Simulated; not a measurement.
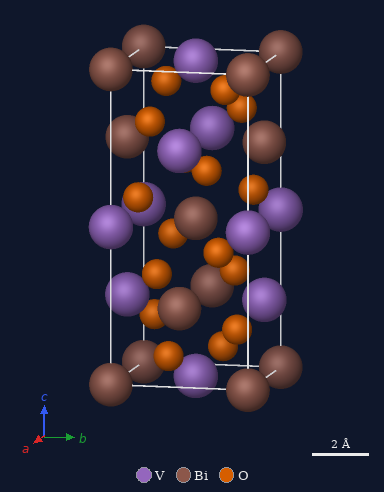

The crystal in a spheres-only representation, seen slightly off an axis. The edges of the conventional unit cell are marked.

VBiO4, space group I4_1/a (No. 88), a = 5.12 Å, b = 5.12 Å, c = 11.62 Å, α = 90.00°, β = 90.00°, γ = 90.00°.

Electronic-structure method: DFT r2SCAN, scalar-relativistic, plane waves, PAW. Parameters: a plane-wave cutoff of 500 eV, k-points about 0.29 Å⁻¹ apart, Gaussian smearing of 0.02 eV, no spin polarisation.

How large a gap does the method give, if there is one?

Answer. A semiconductor at this level, with a gap of 2.45 eV on the k-mesh (the true edges may lie between mesh points, so the gap can be somewhat smaller).

The starting point was a structure based on an entry of the Crystallography Open Database. The picture shows the end point of a geometry optimisation with DFT r2SCAN, scalar-relativistic, plane waves, PAW.

Time and hardware: the r2SCAN cell relaxation behind this (12 atoms in its input) needed 4.3 min of wall time on 2 threads of Intel Xeon Platinum 8375C (Ice Lake), with a peak memory of 1.5 GiB. The host was shared, and the program was a development build.
